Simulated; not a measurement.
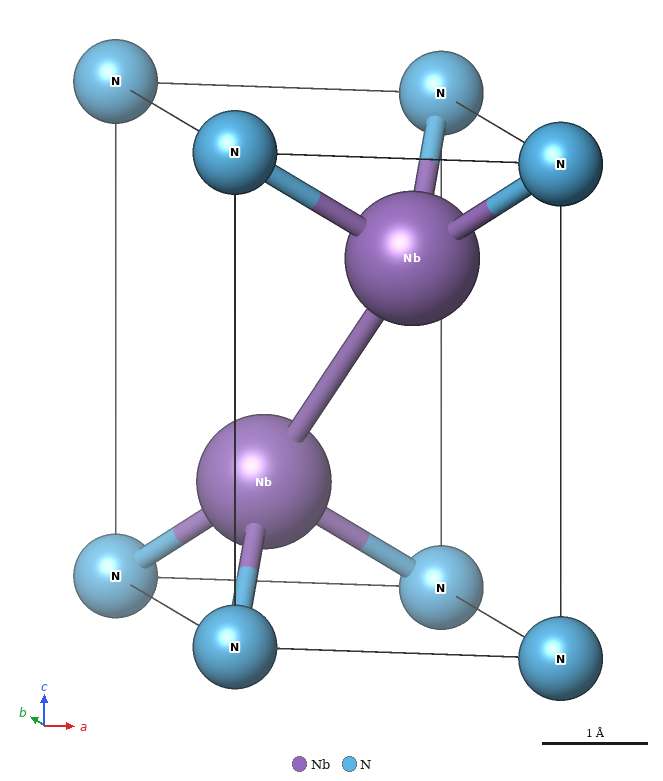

A ball-and-stick rendering, viewed slightly off an axis. The parallelepiped is the conventional unit cell.

Q: What is the formula unit?

A: Nb$_{2}$N. The cell holds 2 Nb, 1 N, counting shared atoms by their share.

Q: Give the crystal system and centring.

A: Primitive hexagonal lattice; the crystal system is trigonal.

Q: Which of the 230 space groups is it?

A: P-3m1 (No. 164), with Nb on 2d and N on 1a.

The initial geometry was a structure listed in the Materials Project. Earlier steps of the study may have refined or changed the cell and positions. It was run through an electronic-structure code as a DFT input.

Run time: the PBE single point with spin-orbit coupling behind this needed 2.4 min of wall time on one thread of Arm Neoverse V1. Shared host; development build.
